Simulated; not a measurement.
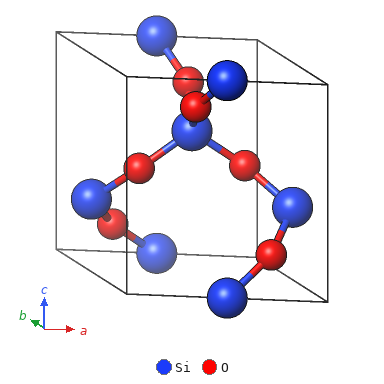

System: SiO₂, space group P6_422 (No. 181). The picture shows the cell.

The given structure:
```xyz
9
Lattice="5.0597 0.0000 0.0000 -2.5298 4.3818 0.0000 0.0000 0.0000 5.5411" Properties=species:S:1:pos:R:3 pbc="T T T"
Si   -1.2649    2.1909    1.8470
Si    1.2649    2.1909    3.6941
Si    2.5298    0.0000    0.0000
O     0.9493    3.4693    4.6176
O     2.5298    2.5568    2.7705
O     3.4792    0.9125    0.9235
O     1.5805    0.9125    4.6176
O     0.0000    1.8250    2.7705
O    -0.9493    3.4693    0.9235
```

Method: all atoms of one element of a crystal moved along a line, all else fixed, by plane-wave density functional theory with PAW datasets, free energies less that of the undisturbed cell; scalar-relativistic. Level: r2SCAN, no spin polarisation.

wave cutoff 500 eV; k mesh 6×6×4; occupations Gaussian; smearing width 0.05 eV; k shift (0, 0, 0) (mesh steps); start relaxed; moved element Si; direction (−0.8076, 0, 0.5897) (Cartesian unit vector).

The points at displacement −0.075, −0.025, 0.05 and 0.1 follow from computed ones by symmetry.

Predict the energy change and force along the direction (sum over moved atoms) against displacement. The displacement takes the values −0.1000, −0.0750, −0.0500, −0.0250, 0.0000, 0.0125, 0.0250, 0.0375, 0.0500, 0.0625, 0.0750, 0.0875, 0.1000 Å.

The energy rises on both sides of the starting structure, which is therefore the lowest of these points. The energy change is 0.5431 eV/cell at displacement −0.1000 Å and 0.5431 eV/cell at 0.1000 Å; the lowest computed point is at displacement 0.0000 Å (0.0000 eV/cell), in a single well. The force along the direction (sum over moved atoms) falls from 11.1 eV/Å at displacement −0.1000 Å to −11.1 eV/Å at 0.1000 Å, and changes sign near 0.000 Å. The harmonic force constant k (E = k x²/2 near the start) is 107 eV/Å².

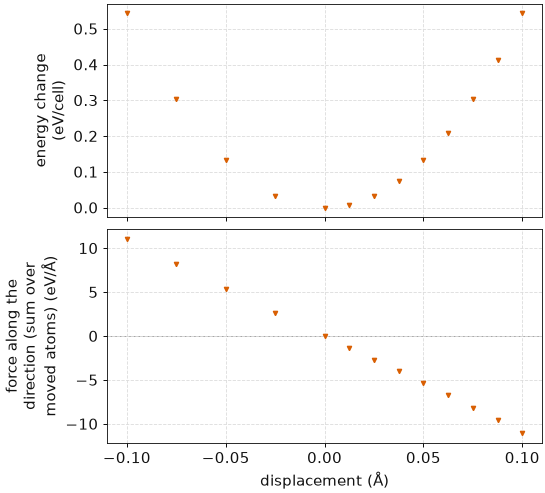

Cost: 9 of the runs behind this (r2SCAN single point; inputs of 9 atoms) needed 4.7 to 36 s of wall time each (median 27 s), on 2 threads of Arm Neoverse V2 or Intel Xeon 6975P-C (Granite Rapids). Launch command: `dft run input.yaml --threads 2 --pin off --max-ram 5120MiB --backend cpu --events-out ev --progress --plain --runs-dir out`. The hosts were shared, so the times are rough. The program was a development build.
